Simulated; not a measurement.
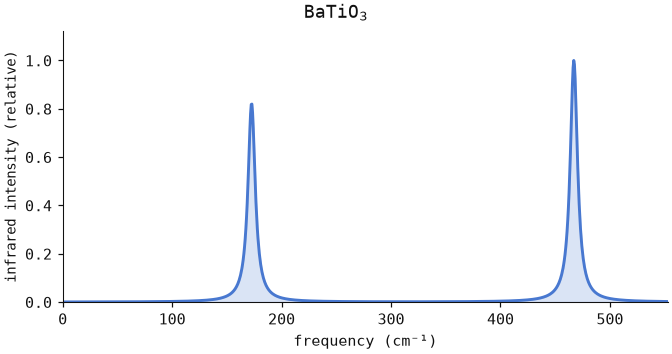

Computed with an electronic-structure code: perturbation theory at the zone centre of a relaxed insulator, optical modes (intensities summed over a level), dielectric tensors and Born charges, a negative frequency is imaginary, spin-unpolarised plane waves. Level: PBEsol.

- periodic directions: 3
- potentials: PAW
- wave cutoff: 420 eV
- k mesh: 6×6×6

Starting cell:
```xyz
5
Lattice="3.9699 0.0000 0.0000 0.0000 3.9699 0.0000 0.0000 0.0000 3.9699" Properties=species:S:1:pos:R:3 pbc="T T T"
Ba    1.9850    1.9850    1.9850
Ti    0.0000    0.0000    0.0000
O     1.9850    0.0000    0.0000
O     0.0000    1.9850    0.0000
O     0.0000    0.0000    1.9850
```

Infrared spectrum of the zone-centre phonons for BaTiO₃, space group Pm-3m (No. 221). Lines are broadened by Lorentzians of 8 cm⁻¹ full width; the spectrum is scaled to its strongest line. These are zero-field (TO) frequencies; inactive modes don't show. Modes with imaginary frequency are left out of the spectrum.

Three modes are imaginary, the softest at 191.9i cm⁻¹, so the structure is dynamically unstable. The strongest infrared line is at 467.1 cm⁻¹, followed by 172.6 (82 % of it).

Timing: the PBEsol phonon run behind this needed 43 s on 2 threads of AMD EPYC 7R13 (Zen 3), with a peak memory of 0.99 GiB. Command: `dft run input.yaml --threads 2 --pin off --max-ram 18432MiB --backend cpu --events-out ev --progress --plain --runs-dir out`. The host was shared, so the time is rough. The program was a development build.
